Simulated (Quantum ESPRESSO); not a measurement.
## Energy of In along an even scaling of the cell

System: In (Im-3m, 1 atom in the cell).
Method: Kohn-Sham DFT of a periodic cell, PBEsol, GBRV 1.5 PBEsol, no spin polarisation (Quantum ESPRESSO 7.5).

The 7 runs differ only in the geometry, by an even scaling of the cell at fixed fractional positions. The structure derives from a Materials Project entry.

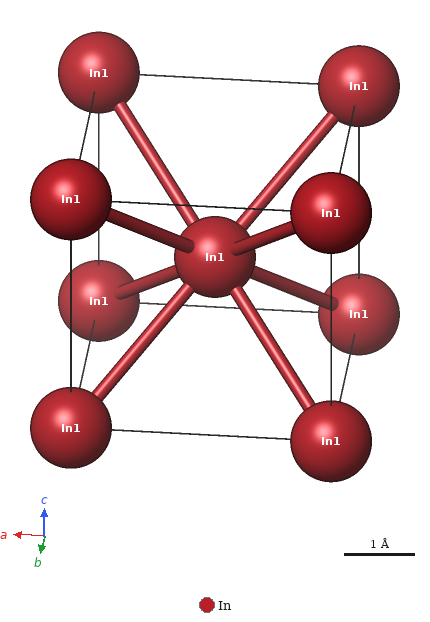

Figure 1. The structure of run 4 (ball-and-stick view of the cell 2 times as large as that of the calculation, set on its symmetry axes, seen at an oblique angle; atoms are numbered from 1 in the order of the input). An atom can appear more than once, as a periodic image.

**Input of run 4**
```
&CONTROL
  calculation = 'scf'
  prefix = 'pwscf'
  outdir = './tmp'
  pseudo_dir = './pseudo'
  tstress = .true.
  disk_io = 'nowf'
/
&SYSTEM
  ibrav = 0
  nat = 1
  ntyp = 1
  ecutwfc = 56
  ecutrho = 448
  nbnd = 12
  occupations = 'smearing'
  smearing = 'fd'
  degauss = 0.00367493
/
&ELECTRONS
  conv_thr = 2d-10
  electron_maxstep = 120
  mixing_beta = 0.5
/
ATOMIC_SPECIES
In   114.8180 in_pbesol_v1.4.uspp.F.UPF
CELL_PARAMETERS angstrom
  -1.8825252400    1.8825252400    1.8825252400
   1.8825252400   -1.8825252400    1.8825252400
   1.8825252400    1.8825252400   -1.8825252400
ATOMIC_POSITIONS crystal
In     0.0000000000    0.0000000000    0.0000000000
K_POINTS automatic
10 10 10 0 0 0
```

Command:
```bash
OMP_NUM_THREADS=1 mpirun -n 2 pw.x -nk 2 -in pw.in > pw.out
```

Lattice vectors (Å) and fractional positions of run 4:
```
  -1.882525    1.882525    1.882525
   1.882525   -1.882525    1.882525
   1.882525    1.882525   -1.882525
In  0.000000  0.000000  0.000000
```

Run 6 differs from it as follows:
```diff
-  -1.8825252400    1.8825252400    1.8825252400
-   1.8825252400   -1.8825252400    1.8825252400
-   1.8825252400    1.8825252400   -1.8825252400
+  -1.9072981498    1.9072981498    1.9072981498
+   1.9072981498   -1.9072981498    1.9072981498
+   1.9072981498    1.9072981498   -1.9072981498
```

**Results, with one run withheld**

| run | volume per atom (Å³) | free energy per atom, from the lowest run given (meV) | pressure (GPa) |
| --- | --- | --- | --- |
| 1 | 25.085 | 2.57 | 1.03 |
| 2 | 25.618 | 0.00 | 0.07 |
| 3 | 26.152 | 0.48 | −0.77 |
| 4 | 26.686 | 3.58 | −1.53 |
| 5 | 27.220 | 9.05 | −2.18 |
| 6 | 27.753 | ? | ? |
| 7 | 28.287 | 26.10 | −3.30 |

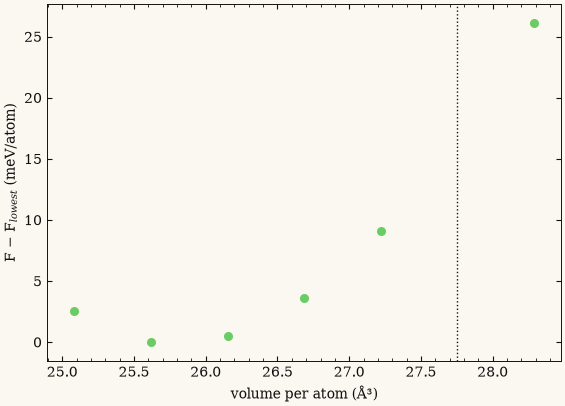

Figure 2. Free energy per atom of the runs given; the dotted line marks run 6.

Estimate the energy of run 6 from the others.

A cubic polynomial in V^(−2/3) (the Birch–Murnaghan form), fitted to the 6 runs given, misses them by at most 0.02 meV per atom. With x = V^(−2/3) − 0.11258 Å⁻², it reads F = 2.0365 − 2231.4 x + 5.662e+05 x² + 1.7064e+06 x³ (meV per atom). At run 6 it gives 16.63 meV per atom, and the run itself gives 16.63. The slope of the fit gives a pressure −dF/dV of −2.57 GPa there, and the run prints −2.78 GPa. The two needn't agree exactly: the fit is approximate, and the printed stress is taken on a finite basis. The fit has its minimum at 25.799 Å³ per atom, where V d²F/dV² gives 41.7 GPa: the bulk modulus at this level, since symmetry fixes the shape and the positions.

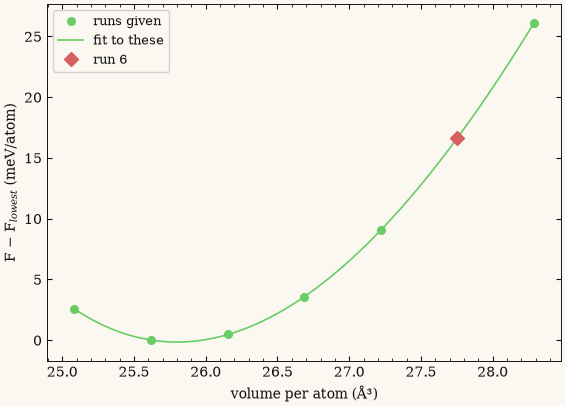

Figure 3. The fit and the withheld run.

**Some lines of the output (run 6)**
```
[...]
     number of k points=    47  Fermi-Dirac smearing, width (Ry)=  0.0037
     total energy              =    -131.67367133 Ry
     total energy              =    -133.15224011 Ry
     total energy              =    -133.18336177 Ry
     total energy              =    -133.18574822 Ry
     total energy              =    -133.18610794 Ry
     total energy              =    -133.18610995 Ry
     total energy              =    -133.18611126 Ry
     total energy              =    -133.18611128 Ry
     the Fermi energy is     9.2004 ev
!    total energy              =    -133.18611128 Ry
     The total energy is F=E-TS. E is the sum of the following terms:
     Computing stress (Cartesian axis) and pressure
          total   stress  (Ry/bohr**3)                   (kbar)     P=      -27.78
```

Time and hardware: 7 timed runs behind this (PBEsol single point) took 9.2 to 10 s of wall time each (median 9.9 s), on 2 MPI ranks of AMD EPYC 7R43 (Zen 3). The hosts were shared with other jobs, which can slow a run.
